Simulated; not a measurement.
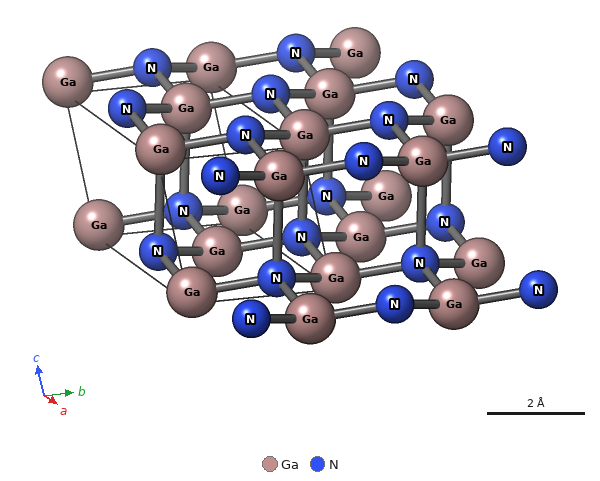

**Figure 1.** The structure (ball-and-stick view of the cell 2 times as large as that of the calculation, set on its symmetry axes, repeated 2 × 2 × 2, seen slightly off an axis). Near neighbours in the crystal (not all of them lie inside the picture): Ga has 4 N at 1.80 to 2.25 Å; N has 4 Ga at 1.80 to 2.25 Å.

# Single-point calculation, with input and output: GaN

GaN (2 atoms in the cell), computed with DFT PBEsol, scalar-relativistic, plane waves, PAW, no spin polarisation.

The structure derives from a Materials Project entry. It belongs to a series of runs on one base structure; here: atom 1 (Ga) moved by (-0.150, +0.300) A along [1 1 0] and z. Figures and captions count atoms from 1; the log counts them from 0 in places.

## The program's output
```
Engine: dft, aarch64-unknown-linux-gnu
Pseudopotentials: kind: paw
Pseudopotential: Ga, paw, valence charge 13, recommended cutoff 420 eV (normal), Ga.paw
Pseudopotential: N, paw, valence charge 5, recommended cutoff 420 eV (normal), N.paw
Functional definition: PBEsol
  exchange = pbesol_x
  correlation = pbesol_c
Crystal: 2 atoms, lattice volume = 22.888 Å³
Basis set: ecut = 420 eV, 459 PW (Γ), exchange–correlation on 48×48×48 points (8 copies of the dense FFT grid, shifted against one another)
Bands: 13, of which v1, the nominal top of the filled ones, is band 9 counted from 1 (8 counted from 0)
Symmetry: 2 space group operations
Space group: Cm (ITA 8), of the structure as read, at distance tolerance 2.8e-5 Å
k-points: 282 of 1000 (time reversal used)
Non-local potential: Ga, projectors of the file, l = 0: 2, l = 1: 2, l = 2: 3, l = 3: 1
Non-local potential: N, projectors of the file, l = 0: 2, l = 1: 2, l = 2: 1
PAW form: soft (Blöchl's): semilocal exchange-correlation on the pseudo side does not see the compensation charge
PAW frozen core: Ga, regenerated for the run's functional, and the local potential with it (the file was generated under x = pbe(κ = 0.804, μ = 0.2195149727645171), c = pbe(β = 0.06672455060314922))
PAW frozen core: N, regenerated for the run's functional, and the local potential with it (the file was generated under x = pbe(κ = 0.804, μ = 0.2195149727645171), c = pbe(β = 0.06672455060314922))
PAW one-centre angular grid: Ga, 590 points (default); XC on 64 Gauss nodes
PAW one-centre angular grid: N, 110 points (default); XC on 64 Gauss nodes
Initial density: superposition of atomic densities (neutral atoms: chi_scale 0, normalization atom), corrected by the library's trained network
Initial wavefunctions: pseudopotential atomic-orbital guess
Functional: x = pbesol(κ = 0.804, μ = 0.12345679012345678), c = pbesol(β = 0.046)
SCF iter   1: F=—  HF=-4122.321922 eV  |F-HF|=—  |Δ(HF+E_count)|=         —  Δρ=1.19e-2  dr2=3.17e-2  ethr=1.77e-3  ⟨swp⟩=5.2  Hψ=19421  notcnv=0
preconditioner: auto → none  [insulator: Δε(μ)=1.285 eV  Ē_g=18.699 eV  σ=0.050 eV  W_gap=1.00  n_scr=8 (ndim 8)  ℏωp=32.9 eV  f_vac=0.000  D(μ)=0.00/eV (n_scr^D=0)  ε∞_Penn≈4.1]
SCF iter   2: F=—  HF=-4122.314194 eV  |F-HF|=—  |Δ(HF+E_count)|=   7.73e-3  Δρ=3.95e-3  dr2=4.03e-3  ethr=1.76e-4  ⟨swp⟩=2.0  Hψ=7039  notcnv=0
SCF iter   3: F=—  HF=-4122.313261 eV  |F-HF|=—  |Δ(HF+E_count)|=   9.33e-4  Δρ=1.09e-3  dr2=1.18e-4  ethr=2.24e-5  ⟨swp⟩=2.8  Hψ=6846  notcnv=0
SCF iter   4: F=—  HF=-4122.313164 eV  |F-HF|=—  |Δ(HF+E_count)|=   9.65e-5  Δρ=3.20e-4  dr2=7.93e-6  ethr=6.57e-7  ⟨swp⟩=2.0  Hψ=5813  notcnv=0
SCF iter   5: F=—  HF=-4122.313166 eV  |F-HF|=—  |Δ(HF+E_count)|=   1.87e-6  Δρ=3.25e-5  dr2=1.69e-7  ethr=4.41e-8  ⟨swp⟩=2.0  Hψ=6205  notcnv=0
SCF iter   6: F=-4122.313166 eV  HF=-4122.313166 eV  |F-HF|=2.00e-9  |Δ(HF+E_count)|=   4.55e-8  Δρ=6.62e-6  dr2=4.08e-9  ethr=5.56e-10  ⟨swp⟩=4.3  Hψ=12777  notcnv=0
SCF 1 converged in 6 iterations: F = -4122.313166 eV  dr2 = 4.08e-9
  greatest PAW one-centre occupation: 0.996 electrons in one spin orbital (limit 2), on the Ga atom at site 0 (counted from 0), in its partial waves of l = 2
SCF converged after 6 iterations
Free energy (F): -4122.313166 eV
Harris-Foulkes:  -4122.313166 eV  (|F-HF|=2.00e-9)
Internal energy: -4122.313166 eV  (E = F + TS)
E sigma→0 (E₀):  -4122.313166 eV
Fermi energy:    10.525325 eV
--- Per-component energies (eV) ---
  E_band       = -10.100534
  E_kinetic    = 247.420542
  E_local      = -1961.883752  (includes V_loc(G=0)·N_el)
  E_nonlocal   = 475.163052
  E_hartree    = 899.420934
  E_xc         = -128.010986
  E_vxc        = -134.218055  (∫ρ·V_xc dr)
  E_paw        = -2075.071250  (= ΣΔE_a)
  E_vpaw       = -435.424443  (= ΣTr[D̂ρ^β])
  E_aug_tail   = 0.000001  (compensation charges beyond the density's cutoff)
  E_ewald      = -1580.242784
  E_core_change = 0.891077  (= ΣΔE_core)
  E_smearing   = -0.000000  (= −TS)
  E_closure    = -0.000000  (closes the sum)
  Σ components = -4122.313166   (vs F -4122.313166, Δ=0.00e0)
--- Forces (eV/Å), atoms counted from 1 ---
  atom   1  Ga     0.06918770     0.06918770    -2.92619004
  atom   2  N     -0.06919246    -0.06919246     2.92619543
  max |Σ_I F_I| component: 5.39e-6 eV/Å
--- Stress (GPa, compression-positive) ---
       10.774509     -15.779151       0.349739
      -15.779151      10.774509       0.349739
        0.349738       0.349738       0.321794
  P = ⅓ Tr σ = 7.2903 GPa (72.903 kbar)
--- Band table (eV; the first three rows and the last of 282) ---
  k-point 0: bands = ["-6.7266", "-4.2271", "-4.0857", "-3.8711", "-3.8407", "-3.8092", "8.7037", "9.5932", "9.8346", "11.2161", "19.7078", "19.9972", "20.5582"]
  k-point 1: bands = ["-6.6398", "-4.2179", "-4.0850", "-3.8437", "-3.8087", "-3.8061", "8.6268", "8.7340", "9.5358", "12.0888", "19.1865", "19.8436", "20.6668"]
  k-point 2: bands = ["-6.4227", "-4.1964", "-4.0832", "-3.8359", "-3.8048", "-3.5988", "7.0189", "8.4330", "9.3827", "13.0874", "18.2304", "19.6441", "20.7836"]
  k-point 281: bands = ["-5.8786", "-4.0699", "-4.0541", "-3.7946", "-3.7882", "-2.3039", "2.6136", "7.5908", "9.3896", "13.9196", "17.7334", "18.8785", "21.3951"]
```

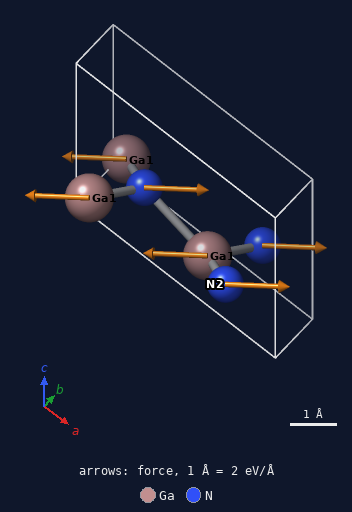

**Figure 2.** Forces on the atoms as orange arrows (ball-and-stick view of the cell 2 times as large as that of the calculation, set on its symmetry axes, seen slightly off an axis; atoms are numbered from 1 in the order of the input). The largest act on N2 (2.93 eV/Å); Ga1 (2.93 eV/Å). The geometry is not a stationary point of this energy.

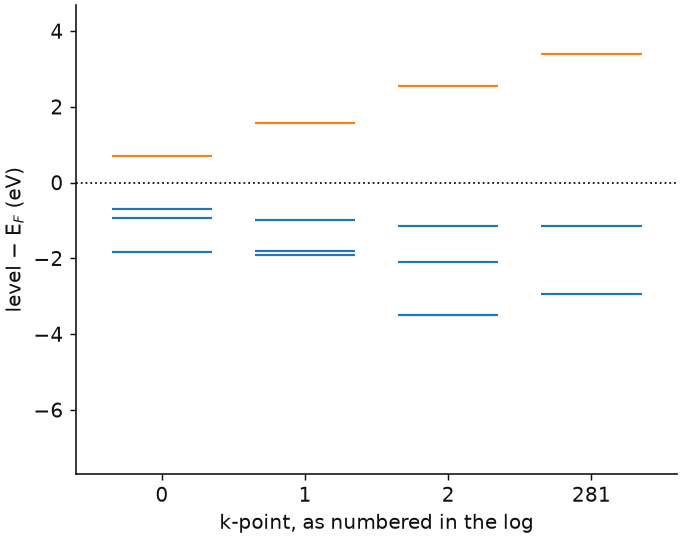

**Figure 3.** Kohn–Sham levels near the Fermi level (dotted) at the few k-points that the log prints; levels within 0.02 eV of each other stand side by side. Among these points the highest filled and lowest empty levels are 1.38 eV apart, which is the gap on the mesh.

This output came from the following input.

## Input
```yaml
crystal:
  lattice:
    - [0.0, 2.2535006075, 2.2535006075]
    - [2.2535006075, 0.0, 2.2535006075]
    - [2.2535006075, 2.2535006075, 0.0]
  atoms:
    - { symbol: Ga, position: [0.0665631061, 0.0665631061, -0.1136303298] }
    - { symbol: "N", position: [0.75, 0.75, 0.75] }
basis:
  ecutwfc: 420
kpoints:
  mp_grid: { grid: [10, 10, 10] }
hamiltonian:
  xc: pbesol
scf:
  occupations: { method: gaussian, width: 0.05 }
output:
  forces: true
  stress: true
  eigenvalues: true
```

## Key numbers

| quantity | value |
| --- | --- |
| outcome | converged |
| space group (tolerance 0.01 Å) | Cm (8) |
| electrons treated | 18 |
| free energy | −4122.3132 eV |
| Fermi energy | 10.525 eV |
| gap on the k-point mesh | 1.38 eV |
| pressure | 7.29 GPa |
| largest force (length of the vector) | 2.928 eV/Å |
| hardware | 1 thread of an Arm (aarch64) CPU, shared host |
| wall time | 7.5 s |
| peak memory | 0.38 GiB |
